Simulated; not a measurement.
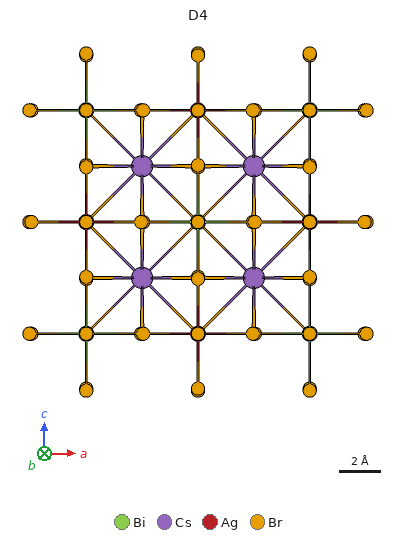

Solid Cs2AgBiBr6 (set up in Fm-3m), relaxed (cell and atoms) with several dispersion corrections. The picture shows the result with D4. Style: ball-and-stick. Shown: the conventional cell (4 times the calculation's cell), along the b axis. Lengths and directions refer to the drawn axes.

Computed with an electronic-structure code: PBEsol, built-in PAW. Settings: plane-wave cutoff 420 eV; k-point mesh 4 × 4 × 4; occupations fermi-dirac; smearing width 0.05 eV; no spin polarisation; cell and atoms relaxed; force threshold 0.01 eV/Å.

| dispersion correction | volume (Å³/atom) | a (Å) |
| --- | --- | --- |
| D3(BJ) | ? | ? |
| D4 | 34.212 | 11.102 |
| none | 35.005 | 11.187 |
| D3(BJ)-ATM | 33.743 | 11.051 |

**One row is withheld. What does the calculation give there?**

With D3(BJ) the volume is the smallest of the series, below D3(BJ)-ATM (33.743). The calculation gives 33.605 Å³/atom (a = 11.036 Å). In order of volume: D3(BJ) < D3(BJ)-ATM < D4 < none; the spread is 4.2 %.

Each member starts from this one structure; whether another phase lies lower wasn't checked.

Time and hardware: 4 timed runs behind this (inputs of 10 atoms) took 15 to 16 s of wall time each, on 4 threads of Intel Xeon 6975P-C (Granite Rapids). Of these: PBEsol cell relaxation, 15 s; PBEsol+D3(BJ) cell relaxation, 16 s. The times give a sense of scale, and aren't a controlled comparison. The hosts were shared, and the program was a development build.
